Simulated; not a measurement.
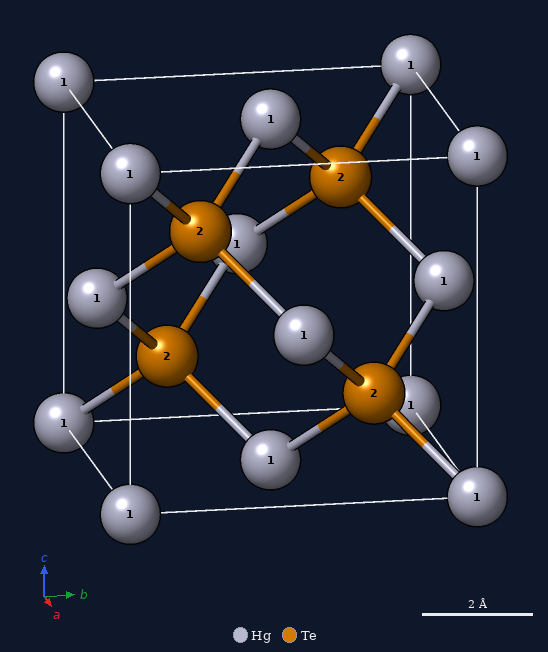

The starting point is a crystal of HgTe (set up in F-43m). Style: ball-and-stick. Shown: the conventional cell (4 times the calculation's cell), slightly off an axis. Lengths and directions refer to the drawn axes.

Level of theory: DFT, PBEsol, PAW with the program's default frozen-core files, scalar-relativistic. Set-up: plane-wave cutoff 420 eV; k-point mesh 9 × 9 × 9; occupations fermi dirac; smearing width 0.05 eV; no spin polarisation.

Change: The cell is strained by +2.0 % along b and none across it (volume +2.0 %), the atoms keeping their fractional coordinates. No relaxation follows.

Q: Predict the response.

A: Near-neighbour distances before and after: Hg–Te 2.792 → 2.810 Å. The space group (tolerance 0.01 Å) goes from F-43m (No. 216) to I-4m2 (No. 119). It lowers the energy by 3.1 meV per atom. The pressure goes from 1.3 to 0.4 GPa. The principal stresses (compression positive) are 0.2 GPa along b and 0.5 GPa across it. All forces vanish by symmetry.

The changed structure in the same view:

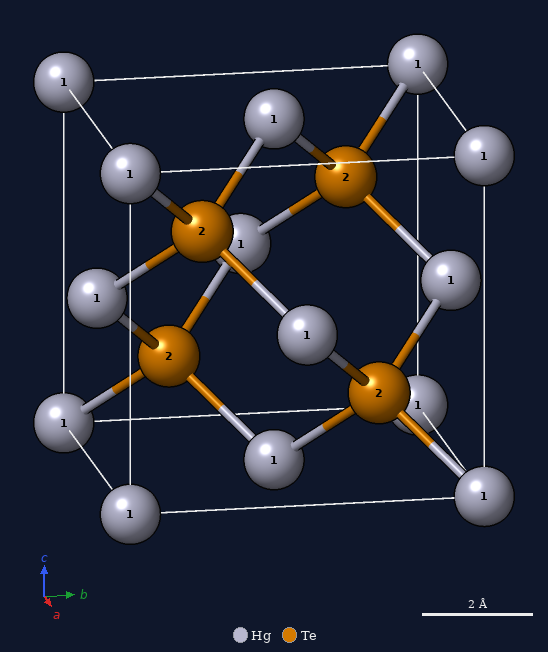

Run times: of two timed runs behind this (inputs of 2 atoms), the shorter took 16 s of wall time and the longer 28 s, on one thread of Arm Neoverse V1. Launch command: `dft run input.yaml --threads 1 --pin off --max-ram 3072MiB --backend cpu --events-out ev --progress --plain --runs-dir out`. The hosts were shared with other jobs. The program was a development build.
